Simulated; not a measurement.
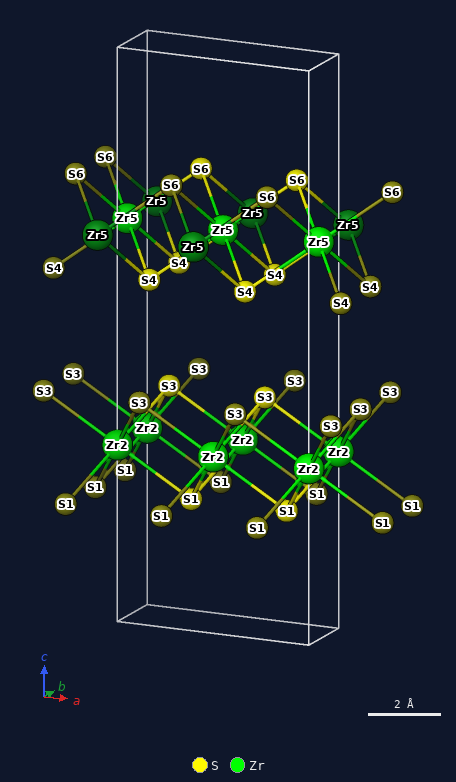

Figure 1. The structure (ball-and-stick view of the 2 × 1 repeat of the cell, with the vacuum cut short, seen slightly off an axis; neighbours outside the cell are drawn fainter; atoms are numbered from 1 in the order of the input). An atom can appear more than once, as a periodic image. Near neighbours in the periodic cell (some may lie outside the picture): S has 3 Zr at 2.56 Å; Zr has 6 S at 2.56 Å.

**ZrS$_{2}$: a changed input and its effect**

System: ZrS$_{2}$ (slab, 6 atoms in the cell).
Method of run A: DFT, PBE, dispersion d3bj, plane waves, PAW, PAW set soft_1, no spin polarisation.

The structure derives from an entry of the Crystallography Open Database. Text and figures count atoms from 1; the logs count them from 0 in places.

## Input, run A
```yaml
crystal:
  lattice:
    - [3.6488385572, 0.0, 0.0]
    - [-1.8244192786, 3.1599868848, 0.0]
    - [0.0, 0.0, 23.3343004398]
  atoms:
    - { symbol: S, position: [0.6666666667, 0.3333333333, 0.1928491498] }
    - { symbol: Zr, position: [0.0, 0.0, 0.2553569208] }
    - { symbol: S, position: [0.3333333333, 0.6666666667, 0.3178646919] }
    - { symbol: S, position: [0.3333333333, 1.0, 0.4588588481] }
    - { symbol: Zr, position: [1.0, 1.3333333333, 0.5213666191] }
    - { symbol: S, position: [0.6666666667, 0.6666666667, 0.5838743902] }
basis:
  ecutrho_ratio: 9
kpoints:
  mp_grid: { grid: [11, 11, 1] }
hamiltonian:
  xc: pbe
  pseudopotentials: { kind: paw, paw: { folder: soft_1 } }
  dispersion: d3bj
scf:
  occupations: { method: gaussian, width: 0.05 }
  eigensolver: { kind: davidson }
output:
  forces: true
  eigenvalues: true
efield:
  axis: 3
  dipole_correction: true
  ramp_width: 0.04
```

Command:
```bash
dft run input.yaml --threads 1 --pin off --max-ram 3072MiB --backend cpu --events-out ev --progress --plain --runs-dir out
```

Hardware: 1 thread of Arm Neoverse V1, 24 GiB of memory available, shared host.

## Output, shortened to warnings, some set-up lines, iterations and results (run A)
```
Basis set: ecut = 420 eV, 5189 PW (Γ), exchange–correlation on 80×80×480 points (8 copies of the dense FFT grid, shifted against one another)
Symmetry: 1 space group operations
k-points: 61 of 121 (time reversal used)
Initial density: superposition of atomic densities (neutral atoms: chi_scale 0, normalization atom)
[...]
SCF iter   1: F=—  HF=-11988.637790 eV  |F-HF|=—  |Δ(HF+E_count)|=         —  Δρ=3.58e-2  dr2=5.53e0  ethr=1.15e-2  p=0.000 e·Å  D=1.95e-9 V/Å  ΔV_dip=-0.00 eV  …
SCF iter   2: F=—  HF=-11987.122403 eV  |F-HF|=—  |Δ(HF+E_count)|=    1.52e0  Δρ=1.37e-2  dr2=7.44e-1  ethr=1.15e-2  p=-0.000 e·Å  D=-4.58e-6 V/Å  ΔV_dip=0.00 eV  …
SCF iter   3: F=—  HF=-11987.016466 eV  |F-HF|=—  |Δ(HF+E_count)|=   1.06e-1  Δρ=6.89e-3  dr2=1.10e-1  ethr=1.55e-3  p=0.000 e·Å  D=2.08e-6 V/Å  ΔV_dip=-0.00 eV  …
SCF iter   4: F=—  HF=-11987.020096 eV  |F-HF|=—  |Δ(HF+E_count)|=   3.63e-3  Δρ=1.79e-3  dr2=8.05e-3  ethr=1.56e-5  p=-0.000 e·Å  D=-3.19e-6 V/Å  ΔV_dip=0.00 eV  …
SCF iter   5: F=—  HF=-11987.022090 eV  |F-HF|=—  |Δ(HF+E_count)|=   1.99e-3  Δρ=3.49e-4  dr2=1.04e-3  ethr=1.56e-5  p=0.000 e·Å  D=1.25e-5 V/Å  ΔV_dip=-0.00 eV  …
SCF iter   6: F=—  HF=-11987.022159 eV  |F-HF|=—  |Δ(HF+E_count)|=   6.88e-5  Δρ=2.14e-4  dr2=7.95e-4  ethr=2.16e-6  p=-0.000 e·Å  D=-2.69e-5 V/Å  ΔV_dip=0.00 eV  …
SCF iter   7: F=—  HF=-11987.022141 eV  |F-HF|=—  |Δ(HF+E_count)|=   1.75e-5  Δρ=7.99e-5  dr2=4.96e-5  ethr=1.66e-6  p=0.000 e·Å  D=6.73e-6 V/Å  ΔV_dip=-0.00 eV  …
SCF iter   8: F=—  HF=-11987.022147 eV  |F-HF|=—  |Δ(HF+E_count)|=   5.76e-6  Δρ=1.83e-5  dr2=2.58e-6  ethr=1.03e-7  p=-0.000 e·Å  D=-3.51e-6 V/Å  ΔV_dip=0.00 eV  …
SCF iter   9: F=—  HF=-11987.022147 eV  |F-HF|=—  |Δ(HF+E_count)|=   3.07e-7  Δρ=6.23e-6  dr2=2.59e-7  ethr=5.37e-9  p=0.000 e·Å  D=6.77e-6 V/Å  ΔV_dip=-0.00 eV  …
SCF iter  10: F=-11987.022147 eV  HF=-11987.022147 eV  |F-HF|=8.33e-8  |Δ(HF+E_count)|=   2.31e-8  Δρ=2.98e-6  dr2=8.07e-8  ethr=5.40e-10  p=-0.000 e·Å  D=-1.48e-5 V/Å  …
SCF 1 converged in 10 iterations: F = -11987.022147 eV  dr2 = 8.07e-8
  Residual-converged pass: ⟨swp⟩=4.0  Hψ=5597  notcnv=0  max |occ|·‖R‖ = 6.2e-6 eV (tolerance 6.7e-6 eV)  dr2=8.76e-8  dr2_onsite=9.93e-10  max |Δocc| = 1.4e-52
SCF converged after 10 iterations
Free energy (F): -11987.022147 eV
Harris-Foulkes:  -11987.022147 eV  (|F-HF|=8.33e-8)
Internal energy: -11987.022147 eV  (E = F + TS)
E sigma→0 (E₀):  -11987.022147 eV
Fermi energy:    0.880581 eV
Dipole field:    D = 0.000149 V/Å  (p = 0.000222 e·Å, saw-weighted, corrected)
Work function:   Φ+ = 5.8746 eV   Φ− = 5.8780 eV
Levels:          The Fermi level and band energies are counted from a zero that moves with the ramp; work functions are not
--- Per-component energies (eV) ---
  E_band       = -646.488718
  E_kinetic    = 1053.829916
  E_local      = -20892.979684  (includes V_loc(G=0)·N_el)
  E_nonlocal   = 283.163776
  E_hartree    = 9916.679679
  E_xc         = -666.510136
  E_vxc        = -698.035734  (∫ρ·V_xc dr)
  E_paw        = -8360.738694  (= ΣΔE_a)
  E_vpaw       = -225.826864  (= ΣTr[D̂ρ^β])
  E_aug_tail   = -0.000002  (compensation charges beyond the density's cutoff)
  E_efield     = 0.000000  (sawtooth field / dipole correction)
  E_vefield    = 0.000000  (∫n·V_field dr)
  E_ewald      = 6681.247537
  E_disp       = -1.714540  (pairwise vdW)
  E_smearing   = -0.000000  (= −TS)
  E_closure    = 0.000000  (closes the sum)
  Σ components = -11987.022147   (vs F -11987.022147, Δ=0.00e0)
--- Forces (eV/Å), atoms counted from 1 ---
  atom   1  S      0.00398713    -0.00551189     0.00566218
  atom   2  Zr    -0.00301867     0.00090013     0.04526350
  atom   3  S      0.01292117    -0.01944626     0.01165253
  atom   4  S     -0.01038049     0.02091413    -0.01168927
  atom   5  Zr    -0.00072922    -0.00306525    -0.04506341
  atom   6  S     -0.00277992     0.00620961    -0.00596515
  max |Σ_I F_I| component: 1.40e-4 eV/Å
```

The input of run B differs as follows (lines with − go, lines with + come):
```diff
-  ecutrho_ratio: 9
+  ecutwfc: 420
-  mp_grid: { grid: [11, 11, 1] }
+  mp_grid: { grid: [9, 9, 1] }
-  eigensolver: { kind: davidson }
```

What does this change do to the results?

The free energy of run B is 0.20 meV per atom higher, the joint effect of these numerical settings. The number of SCF iterations is the same. The irreducible k-points go from 61 to 41. On the same kind of shared host run B took about 0.54 times as long.

## Output, shortened to warnings, some set-up lines, iterations and results (run B)
```
Basis set: ecut = 420 eV, 5189 PW (Γ), exchange–correlation on 50×50×320 points (8 copies of the dense FFT grid, shifted against one another)
Symmetry: 1 space group operations
k-points: 41 of 81 (time reversal used)
Initial density: superposition of atomic densities (neutral atoms: chi_scale 0, normalization atom)
[...]
SCF iter   1: F=—  HF=-11988.658589 eV  |F-HF|=—  |Δ(HF+E_count)|=         —  Δρ=3.63e-2  dr2=5.64e0  ethr=3.10e-3  p=-0.000 e·Å  D=-1.67e-8 V/Å  ΔV_dip=0.00 eV  …
SCF iter   2: F=—  HF=-11987.122721 eV  |F-HF|=—  |Δ(HF+E_count)|=    1.54e0  Δρ=1.40e-2  dr2=7.46e-1  ethr=3.10e-3  p=0.000 e·Å  D=1.33e-6 V/Å  ΔV_dip=-0.00 eV  …
SCF iter   3: F=—  HF=-11987.019310 eV  |F-HF|=—  |Δ(HF+E_count)|=   1.03e-1  Δρ=6.87e-3  dr2=1.17e-1  ethr=1.55e-3  p=-0.000 e·Å  D=-9.61e-6 V/Å  ΔV_dip=0.00 eV  …
SCF iter   4: F=—  HF=-11987.018310 eV  |F-HF|=—  |Δ(HF+E_count)|=   1.00e-3  Δρ=2.05e-3  dr2=1.27e-2  ethr=2.43e-4  p=0.000 e·Å  D=8.16e-6 V/Å  ΔV_dip=-0.00 eV  …
SCF iter   5: F=—  HF=-11987.020850 eV  |F-HF|=—  |Δ(HF+E_count)|=   2.54e-3  Δρ=4.31e-4  dr2=1.77e-3  ethr=2.64e-5  p=-0.000 e·Å  D=-2.23e-5 V/Å  ΔV_dip=0.00 eV  …
SCF iter   6: F=—  HF=-11987.020989 eV  |F-HF|=—  |Δ(HF+E_count)|=   1.39e-4  Δρ=2.80e-4  dr2=1.23e-3  ethr=3.68e-6  p=0.000 e·Å  D=2.44e-5 V/Å  ΔV_dip=-0.00 eV  …
SCF iter   7: F=—  HF=-11987.020941 eV  |F-HF|=—  |Δ(HF+E_count)|=   4.85e-5  Δρ=1.06e-4  dr2=1.49e-4  ethr=2.56e-6  p=0.000 e·Å  D=7.70e-6 V/Å  ΔV_dip=-0.00 eV  …
SCF iter   8: F=—  HF=-11987.020938 eV  |F-HF|=—  |Δ(HF+E_count)|=   2.57e-6  Δρ=3.47e-5  dr2=1.20e-5  ethr=3.11e-7  p=0.000 e·Å  D=3.67e-6 V/Å  ΔV_dip=-0.00 eV  …
SCF iter   9: F=—  HF=-11987.020970 eV  |F-HF|=—  |Δ(HF+E_count)|=   3.18e-5  Δρ=3.55e-6  dr2=1.45e-7  ethr=2.50e-8  p=-0.000 e·Å  D=-6.52e-6 V/Å  ΔV_dip=0.00 eV  …
SCF iter  10: F=-11987.020970 eV  HF=-11987.020970 eV  |F-HF|=4.60e-8  |Δ(HF+E_count)|=   9.15e-9  Δρ=2.03e-6  dr2=4.14e-8  ethr=2.08e-10  p=0.000 e·Å  D=1.03e-5 V/Å  …
SCF 1 converged in 10 iterations: F = -11987.020970 eV  dr2 = 4.14e-8
SCF converged after 10 iterations
Free energy (F): -11987.020970 eV
Harris-Foulkes:  -11987.020970 eV  (|F-HF|=4.60e-8)
Internal energy: -11987.020970 eV  (E = F + TS)
E sigma→0 (E₀):  -11987.020970 eV
Fermi energy:    0.884519 eV
Dipole field:    D = -0.000108 V/Å  (p = -0.000161 e·Å, saw-weighted, corrected)
Work function:   Φ+ = 5.8736 eV   Φ− = 5.8710 eV
Levels:          The Fermi level and band energies are counted from a zero that moves with the ramp; work functions are not
--- Per-component energies (eV) ---
  E_band       = -646.492611
  E_kinetic    = 1053.839027
  E_local      = -20892.981913  (includes V_loc(G=0)·N_el)
  E_nonlocal   = 283.159466
  E_hartree    = 9916.680958
  E_xc         = -666.513530
  E_vxc        = -698.039891  (∫ρ·V_xc dr)
  E_paw        = -8360.737927  (= ΣΔE_a)
  E_vpaw       = -225.825710  (= ΣTr[D̂ρ^β])
  E_aug_tail   = -0.000048  (compensation charges beyond the density's cutoff)
  E_efield     = 0.000000  (sawtooth field / dipole correction)
  E_vefield    = 0.000000  (∫n·V_field dr)
  E_ewald      = 6681.247537
  E_disp       = -1.714540  (pairwise vdW)
  E_smearing   = -0.000000  (= −TS)
  E_closure    = -0.000000  (closes the sum)
  Σ components = -11987.020970   (vs F -11987.020970, Δ=0.00e0)
--- Forces (eV/Å), atoms counted from 1 ---
  atom   1  S      0.00399592    -0.00552346     0.00676724
  atom   2  Zr    -0.00303854     0.00091425     0.04503861
  atom   3  S      0.01291925    -0.01942496     0.01098832
  atom   4  S     -0.01036291     0.02089912    -0.01078133
  atom   5  Zr    -0.00072766    -0.00308795    -0.04518320
  atom   6  S     -0.00278605     0.00622263    -0.00673627
  max |Σ_I F_I| component: 9.34e-5 eV/Å
```

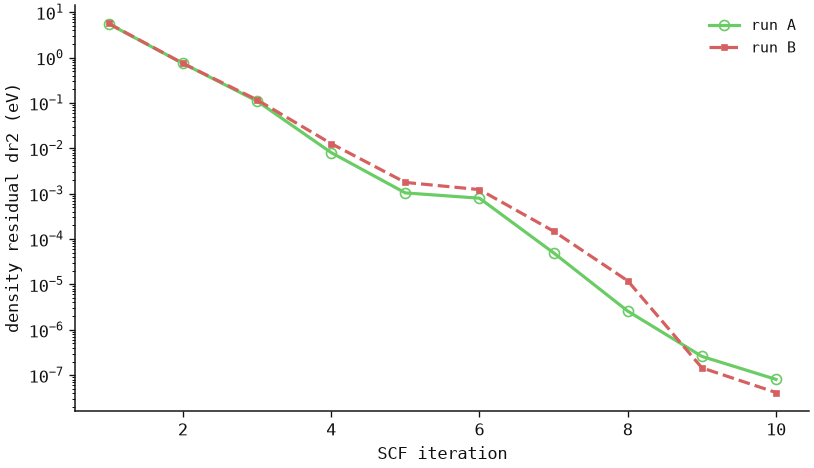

Figure 2. Convergence of the two runs: density residual dr2 against the SCF iteration. Run A takes 10 iterations in all, and run B takes 10.

## The two runs side by side

```csv
quantity,run A,run B
outcome,converged,converged
free energy per atom (eV),−1997.8370,−1997.8368
gap on the mesh (eV),1.04,1.05
largest force (eV/Å),0.045,0.045
SCF iterations,10,10
irreducible k-points,61,41
plane waves at Γ,5189,5189
work function (eV),–,5.87
wall time (shared host),68 s,36 s
```
